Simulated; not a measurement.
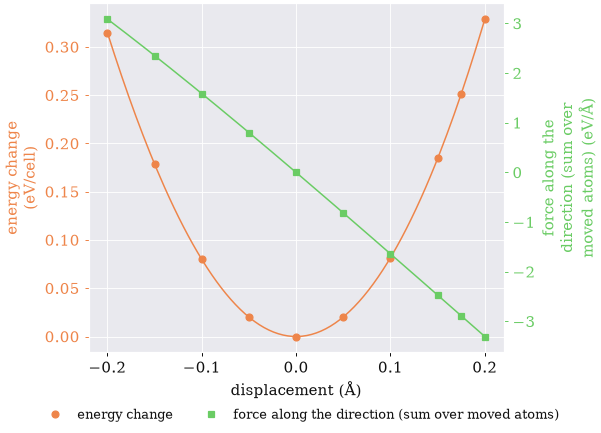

**Figure.** Energy change and force along the direction (sum over moved atoms) against displacement for AlN, space group P6_3mc (No. 186).

The energy rises on both sides of the starting structure, which is therefore the lowest of these points. The energy change is 0.3149 eV/cell at displacement −0.200 Å and 0.3289 eV/cell at 0.200 Å; the lowest computed point is at displacement 0.000 Å (0.0000 eV/cell), in a single well. The force along the direction (sum over moved atoms) falls from 3.09 eV/Å at displacement −0.200 Å to −3.31 eV/Å at 0.200 Å, and changes sign near 0.000 Å. The harmonic force constant k (E = k x²/2 near the start) is 16.2 eV/Å².

Calculation: one atom of a crystal moved along a line, all else fixed, by plane-wave density functional theory with PAW datasets, free energies less that of the undisturbed cell; scalar-relativistic. Level: PBE, no spin polarisation.

- wave cutoff: 420 eV
- k mesh: 12×12×6
- occupations: Gaussian
- smearing width: 0.05 eV
- k shift: (0, 0, 0) (mesh steps)
- start: relaxed
- moved atom: 3
- direction: (0.5774, 0.5774, 0.5774) (Cartesian unit vector)

Structure:
```xyz
4
Lattice="3.1302 0.0000 0.0000 -1.5651 2.7109 0.0000 0.0000 0.0000 5.0180" Properties=species:S:1:pos:R:3 pbc="T T T"
Al    0.0000    1.8072    0.0087
Al    1.5651    0.9036    2.5177
N     0.0000    1.8072    1.9232
N     1.5651    0.9036    4.4322
```

Run times: 10 of the runs behind this (PBE single point; inputs of 4 atoms) took 5.7 to 22 s of wall time each (median 21 s), on one thread of Arm Neoverse V1. Launch command: `dft run input.yaml --threads 1 --pin off --max-ram 2560MiB --backend cpu --events-out ev --progress --plain --runs-dir out`. The hosts were shared, and the program was a development build.
